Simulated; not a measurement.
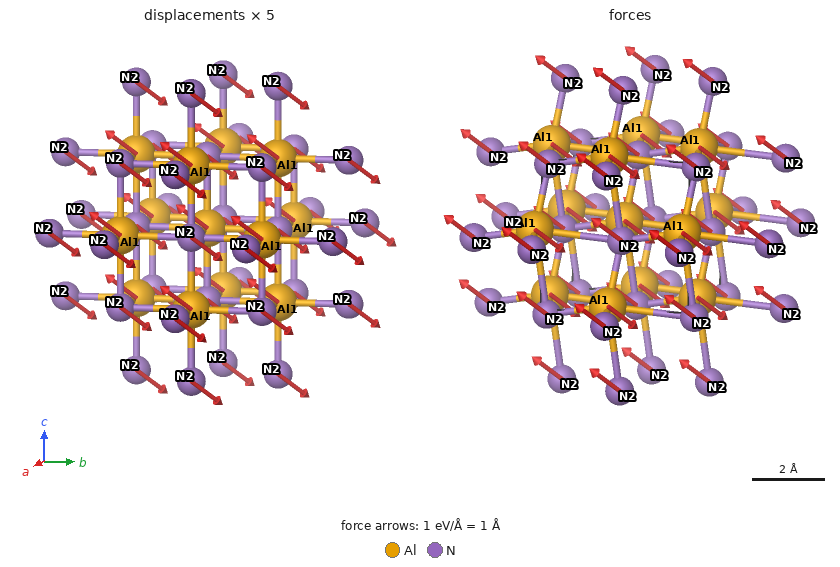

Left: a symmetric starting cell of AlN, with red arrows for the displacements applied to it (without the part that the change of the cell carries along). Right: the displaced structure with the computed forces. Besides, the cell is strained by +2.3 % along [1 −1 1] and +5.3 % across it (volume +13.5 %). A ball-and-stick model of the conventional cell (4 times the calculation's cell), seen slightly off an axis. Lengths and directions refer to the drawn axes.

Level of theory: DFT PBE, scalar-relativistic, plane waves, PAW. (plane-wave cutoff 420 eV; k-point mesh 10 × 10 × 10; occupations gaussian; smearing width 0.02 eV; no spin polarisation)

Question: Describe the distortion and the response.

Answer: Atoms are displaced by 0.26 Å relative to the cell: Al1 0.26 Å along [1 −1 1], N2 0.26 Å along [−1 1 −1]. No relaxation follows. The starting cell wasn't computed here and needn't be at equilibrium, so the pressure needn't be due to the change alone. The pressure is −1.6 GPa (not all of it need come from the change, since the unchanged cell can be under pressure at this level too). The principal stresses (compression positive) are 6.6 GPa along [1 −1 1] and −5.7 GPa across it. The largest forces, 1.2 eV/Å, act on Al1 and N2; on Al1 it points along [−1 1 −1]. The forces point straight back along the displacements (cosine −1.00). Some distances before and after: Al–N 2.035 → 1.881 to 2.449 Å. The space group (tolerance 0.01 Å) goes from Fm-3m (No. 225) to R3m (No. 160).

Run time: the PBE single point behind this (2 atoms in its input) took 4.5 s on one thread (processor not recorded). Launch command: `dft run input.yaml --threads 1 --pin off --max-ram 1331MiB --backend cpu --events-out ev --progress --plain --runs-dir out`. The program was a development build.
